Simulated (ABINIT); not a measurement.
**SiO2: single-point calculation (part 1 of 2)**

- system: SiO2 (I4/mmm, 12 atoms in the cell)
- method: Kohn-Sham DFT of a periodic cell, PBE, JTH PAW PBE v2.0, no spin polarisation (ABINIT 10.8.3)

The structure derives from a Materials Project entry.

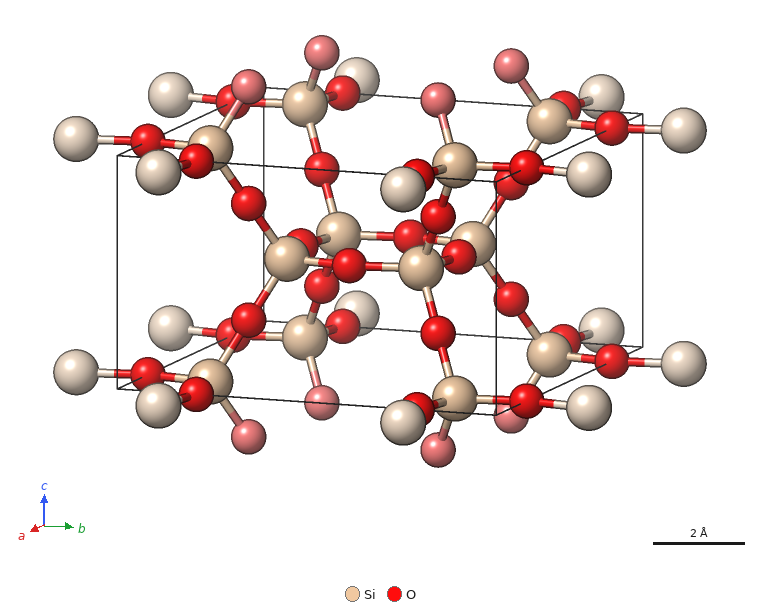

**Figure 1.** The input geometry (ball-and-stick view of the cell 2 times as large as that of the calculation, set on its symmetry axes, seen slightly off an axis; neighbours outside the cell are drawn fainter).

### Summary

- outcome: converged
- space group (tolerance 0.01 Å): I4/mmm (139)
- electrons treated: 64
- free energy: −3966.4289 eV
- Fermi energy: 0.261 eV
- gap on the k-point mesh: 5.44 eV
- pressure: 2.12 GPa
- largest force (length of the vector): 0.139 eV/Å
- hardware: 4 threads of Arm Neoverse V1, 24 GiB of memory available, shared host
- wall time: 3.7 min (CPU time 15 min)
- peak memory: 1.1 GiB

### The input
```
# Pseudopotentials
pp_dirpath "./"
pseudos "Si.GGA_PBE-JTH.xml, O.GGA_PBE-JTH.xml"

# Structure
acell 6.842487646 6.842487646 6.842487646 Angstrom
rprim
    -0.6535693963     0.6535693963     0.3816989500
     0.6535693963    -0.6535693963     0.3816989500
     0.6535693963     0.6535693963    -0.3816989500
ntypat 2
znucl 14 8
natom 12
typat 1 1 1 1 2 2 2 2 2 2 2 2
xred
     0.8231114200     0.8231114200     0.6462228400
     0.1768885800     0.8231114200     0.0000000000
     0.8231114200     0.1768885800     0.0000000000
     0.1768885800     0.1768885800     0.3537771600
     0.0000000000     0.7914513400     0.7914513400
     0.2085486600     0.0000000000     0.2085486600
     0.7914513400     0.0000000000     0.7914513400
     0.0000000000     0.2085486600     0.2085486600
     0.0000000000     0.0000000000     0.5000000000
     0.5000000000     0.0000000000     0.0000000000
     0.0000000000     0.5000000000     0.0000000000
     0.5000000000     0.5000000000     0.5000000000

# Plane-wave basis
ecut 23.0
pawecutdg 45.0
pawxcdev 0
pawovlp 30

# k points
kptopt 1
ngkpt 6 6 6
nshiftk 1
shiftk 0.0 0.0 0.0

# Exchange and correlation
ixc 11

# Bands and occupations
nband 40
occopt 3
tsmear 0.05 eV

# SCF cycle
nstep 100
tolvrs 1.0e-9

# Output
iomode 3
prtwf 0
prtden 0
prteig 0
prtebands 0
```

Run as:
```bash
mpirun --bind-to none -np 4 abinit run.abi > log 2>&1
```

### Log
```
.Version 10.8.3 of ABINIT
 Symmetries : space group I4/m m m (#139); Bravais tI (body-center tetrag.)
================================================================================
 Values of the parameters that define the memory need of the present run
     intxc =       0    ionmov =       0      iscf =      17    lmnmax =       8
     lnmax =       4     mgfft =      60  mpssoang =       2    mqgrid =    3610
     natom =      12  nloc_mem =       2    nspden =       1   nspinor =       1
    nsppol =       1      nsym =      16    n1xccc =       1    ntypat =       2
    occopt =       3   xclevel =       2
       mpw =        7454          nfft =      216000          nkpt =          30
Pmy_natom=         3
 PAW method is used; the additional fine FFT grid is defined by:
   mgfftf=        80    nfftf =    512000
================================================================================
================================================================================

--------------------------------------------------------------------------------
------------- Echo of variables that govern the present computation ------------
--------------------------------------------------------------------------------
 -outvars: echo values of preprocessed input variables --------
            acell      1.2930427671E+01  1.2930427671E+01  1.2930427671E+01 Bohr
              amu      2.80855000E+01  1.59994000E+01
             ecut      2.30000000E+01 Hartree
              ixc          11
         kptrlatt        6    0    0      0    6    0      0    0    6
          kptrlen      5.92263680E+01
            natom          12
            nband          40
            ngfft          60      60      60
          ngfftdg          80      80      80
             nkpt          30
            nstep         100
             nsym          16
           ntypat           2
           occopt           3
        pawecutdg      4.50000000E+01 Hartree
          pawovlp      3.0000000000E+01
         pawxcdev           0
           prtden           0
        prtebands           0
           prteig           0
            prtwf           0
            rprim     -6.5356939630E-01  6.5356939630E-01  3.8169895000E-01
                       6.5356939630E-01 -6.5356939630E-01  3.8169895000E-01
                       6.5356939630E-01  6.5356939630E-01 -3.8169895000E-01
          spgroup         139
           tolvrs      1.00000000E-09
           tsmear      1.83746611E-03 Hartree
            typat      1  1  1  1  2  2  2  2  2  2  2  2
           useylm           1
           xangst      2.8899347254E+00  2.8899347254E+00  2.6117703499E+00
                       2.8899347254E+00 -2.8899347254E+00  2.6117703499E+00
                      -2.8899347254E+00  2.8899347254E+00  2.6117703499E+00
                       1.5821057946E+00  1.5821057946E+00  3.2634178801E-17
                       7.0788049242E+00  1.5922048869E-16  3.2665312784E-16
                       2.9419601508E-17  1.8652761158E+00  6.3284253560E-17
                       1.5922048869E-16  7.0788049242E+00  9.1651238543E-17
                       1.8652761158E+00  2.9419601508E-17 -5.4216691091E-17
                       2.2360202600E+00  2.2360202600E+00 -1.3058851749E+00
                      -2.2360202600E+00  2.2360202600E+00  1.3058851749E+00
                       2.2360202600E+00 -2.2360202600E+00  1.3058851749E+00
                       2.2360202600E+00  2.2360202600E+00  1.3058851749E+00
            xcart      5.4611851528E+00  5.4611851528E+00  4.9355306650E+00
                       5.4611851528E+00 -5.4611851528E+00  4.9355306650E+00
                      -5.4611851528E+00  5.4611851528E+00  4.9355306650E+00
                       2.9897466539E+00  2.9897466539E+00  6.1669660278E-17
                       1.3377002605E+01  3.0088311725E-16  6.1728494980E-16
                       5.5594989584E-17  3.5248610081E+00  1.1958990731E-16
                       3.0088311725E-16  1.3377002605E+01  1.7319573995E-16
                       3.5248610081E+00  5.5594989584E-17 -1.0245469761E-16
                       4.2254659034E+00  4.2254659034E+00 -2.4677653325E+00
                      -4.2254659034E+00  4.2254659034E+00  2.4677653325E+00
                       4.2254659034E+00 -4.2254659034E+00  2.4677653325E+00
                       4.2254659034E+00  4.2254659034E+00  2.4677653325E+00
             xred      8.2311142000E-01  8.2311142000E-01  6.4622284000E-01
                       1.7688858000E-01  8.2311142000E-01  1.6667202584E-17
                       8.2311142000E-01  1.7688858000E-01 -1.0505266185E-17
                       1.7688858000E-01  1.7688858000E-01  3.5377716000E-01
                       5.1291327111E-17  7.9145134000E-01  7.9145134000E-01
                       2.0854866000E-01  8.4605094519E-18  2.0854866000E-01
                       7.9145134000E-01  5.1291327111E-17  7.9145134000E-01
                       8.4605094519E-18  2.0854866000E-01  2.0854866000E-01
                      -1.1051679848E-17 -1.1051679848E-17  5.0000000000E-01
                       5.0000000000E-01  1.1051679848E-17 -5.1462358247E-19
                       1.1051679848E-17  5.0000000000E-01  3.5955917818E-18
                       5.0000000000E-01  5.0000000000E-01  5.0000000000E-01
            znucl       14.00000    8.00000

================================================================================

 chkinp: Checking input parameters for consistency.

================================================================================
== DATASET  1 ==================================================================

--- !DatasetInfo
iteration_state: {dtset: 1, }
dimensions: {natom: 12, nkpt: 30, mband: 40, nsppol: 1, nspinor: 1, nspden: 1, mpw: 7454, }
cutoff_energies: {ecut:  23.0, pawecutdg:  45.0, }
electrons: {nelect:   6.40000000E+01, charge:   0.00000000E+00, occopt:   3.00000000E+00, tsmear:   1.83746611E-03, }
meta: {optdriver: 0, ionmov: 0, optcell: 0, iscf: 17, paral_kgb: 0, }
...

 Exchange-correlation functional for the present dataset will be:
  GGA: Perdew-Burke-Ernzerhof functional - ixc=11
  J.P.Perdew, K.Burke, M.Ernzerhof, PRL 77, 3865 (1996)

 Real(R)+Recip(G) space primitive vectors, cartesian coordinates (Bohr,Bohr^-1):
 R(1)= -8.4509318  8.4509318  4.9355307  G(1)=  0.0000000  0.0591651  0.1013062
 R(2)=  8.4509318 -8.4509318  4.9355307  G(2)=  0.0591651  0.0000000  0.1013062
 R(3)=  8.4509318  8.4509318 -4.9355307  G(3)=  0.0591651  0.0591651  0.0000000
 Unit cell volume ucvol=  1.4099478E+03 bohr^3
 Angles (23,13,12)=  9.83774744E+01  9.83774744E+01  1.35122081E+02 degrees

 Coarse grid specifications (used for wave-functions):

 getcut: wavevector=  0.0000  0.0000  0.0000  ngfft=  60  60  60
         ecut(hartree)=     23.000   => boxcut(ratio)=   2.14987

 Fine grid specifications (used for densities):

 getcut: wavevector=  0.0000  0.0000  0.0000  ngfft=  80  80  80
         ecut(hartree)=     45.000   => boxcut(ratio)=   2.04898

--- Pseudopotential description ------------------------------------------------
- pspini: atom type   1  psp file is ./Si.GGA_PBE-JTH.xml
 Pseudopotential format is: paw10
 basis_size (lnmax)=  4 (lmn_size=  8), orbitals=   0   0   1   1
 Spheres core radius: rc_sph= 1.90944987
 Shapefunction is BESSEL type: shapef(r,l)=aa(1,l)*jl(q(1,l)*r)+aa(2,l)*jl(q(2,l)*r)
 Radius for shape functions =  1.60149249
 Compensation charge density is not taken into account in XC energy/potential

- pspini: atom type   2  psp file is ./O.GGA_PBE-JTH.xml
 Pseudopotential format is: paw10
 basis_size (lnmax)=  4 (lmn_size=  8), orbitals=   0   0   1   1
 Spheres core radius: rc_sph= 1.41465230
 Shapefunction is SIN type: shapef(r)=[sin(pi*r/rshp)/(pi*r/rshp)]**2
 Radius for shape functions =  1.20231231
 Compensation charge density is not taken into account in XC energy/potential

   3.56251670E+03                                ecore*ucvol(ha*bohr**3)
--------------------------------------------------------------------------------

================================================================================

--- !BeginCycle
iteration_state: {dtset: 1, }
solver: {iscf: 17, nstep: 100, nline: 4, wfoptalg: 10, }
tolerances: {tolvrs: 1.00E-09, }
...

     iter   Etot(hartree)      deltaE(h)  residm     nres2
 ETOT  1  -146.16455215421    -1.462E+02 3.699E-02 2.432E+02
 ETOT  2  -145.82456060884     3.400E-01 1.156E-02 7.629E+01
 ETOT  3  -145.76441121083     6.015E-02 2.667E-03 5.312E+00
 ETOT  4  -145.76142072756     2.990E-03 1.394E-03 1.596E-01
 ETOT  5  -145.76262159521    -1.201E-03 4.121E-04 4.787E-02
 ETOT  6  -145.76321558128    -5.940E-04 4.672E-04 1.309E-02
 ETOT  7  -145.76353392353    -3.183E-04 1.879E-04 1.634E-03
 ETOT  8  -145.76357409230    -4.017E-05 2.532E-04 1.928E-04
 ETOT  9  -145.76357462094    -5.286E-07 1.083E-04 2.304E-05
 ETOT 10  -145.76357483663    -2.157E-07 2.066E-04 6.680E-06
 ETOT 11  -145.76357504581    -2.092E-07 1.201E-04 3.038E-06
 ETOT 12  -145.76357510162    -5.582E-08 1.855E-04 1.188E-06
 ETOT 13  -145.76357513130    -2.968E-08 8.953E-05 3.893E-07
 ETOT 14  -145.76357513663    -5.333E-09 1.190E-04 1.729E-07
 ETOT 15  -145.76357513524     1.394E-09 5.055E-05 5.668E-08
 ETOT 16  -145.76357513562    -3.760E-10 6.333E-05 2.007E-08
 ETOT 17  -145.76357513521     4.097E-10 2.498E-05 4.864E-09
 ETOT 18  -145.76357513520     3.951E-12 3.112E-05 9.796E-10

 At SCF step   18       nres2   =  9.80E-10 < tolvrs=  1.00E-09 =>converged.

 Cartesian components of stress tensor (hartree/bohr^3)
  sigma(1 1)= -7.03066769E-05  sigma(3 2)=  0.00000000E+00
  sigma(2 2)= -7.03066769E-05  sigma(3 1)=  0.00000000E+00
  sigma(3 3)= -7.60399093E-05  sigma(2 1)=  0.00000000E+00
```
